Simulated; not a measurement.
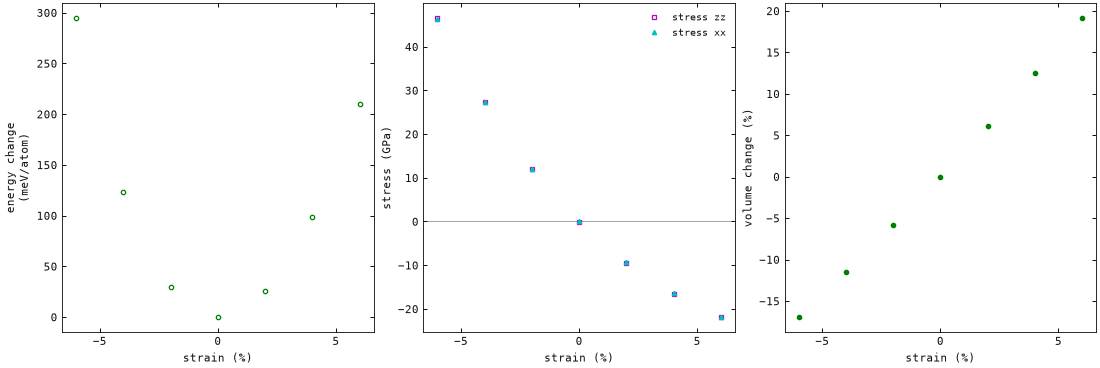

Figure. Energy change, stress zz, volume change and stress xx against strain for V, space group Fm-3m (No. 225).

The stress yy equals the stress xx.

The energy rises on both sides of the starting structure, which is therefore the lowest of these points. The energy change is 294 meV/atom at strain −6 % and 210 meV/atom at 6 %; the lowest computed point is at strain 0 % (0 meV/atom). The stress zz falls from 46.50 GPa at strain −6 % to −21.87 GPa at 6 %, and changes sign near 0 %. The volume change rises from −16.94 % at strain −6 % to 19.10 % at 6 %. The stress xx falls from 46.37 GPa at strain −6 % to −21.75 GPa at 6 %, and changes sign near 0 %.

Method: energy, stress and cell of a relaxed crystal along a series of strains, atoms and what the cell freedom names relaxed within the symmetry; stress is positive in compression; plane waves with PAW datasets, Γ-centred k mesh; energies extrapolated to zero smearing. Level: PBE, no spin polarisation.

- wave cutoff: 420 eV
- k mesh: 16×16×12
- occupations: Gaussian
- smearing width: 0.1 eV
- strain kind: isotropic
- cell freedom: cell held, all vectors scaled

Cell as given: a = 2.699 Å, b = 2.699 Å, c = 3.817 Å, α = 90.00°, β = 90.00°, γ = 90.00°; 2 atoms.

Input of one of the runs behind the figure:
```
crystal:
  lattice:
    - [1.9082783539, 1.9082783539, 0.0]
    - [-1.9082783539, 1.9082783539, 0.0]
    - [0.0, 0.0, 3.8165567077]
  atoms:
    - { symbol: V, position: [0.0, 0.0, 0.0] }
    - { symbol: V, position: [0.5, 0.5, 0.5] }
basis:
  ecutwfc: 420
kpoints:
  mp_grid: { grid: [16, 16, 12] }
hamiltonian:
  xc: pbe
scf:
  occupations: { method: gaussian, width: 0.1 }
output:
  forces: true
  stress: true
  eigenvalues: true
```

Launched with:
```bash
dft run input.yaml --threads 1 --pin off --max-ram 1331MiB --backend cpu --events-out ev --progress --plain --runs-dir out
```

Timing: 7 timed runs behind this (PBE single point; inputs of 2 atoms) took 10 to 17 s of wall time each (median 12 s), on one thread (processor not recorded). The program was a development build.
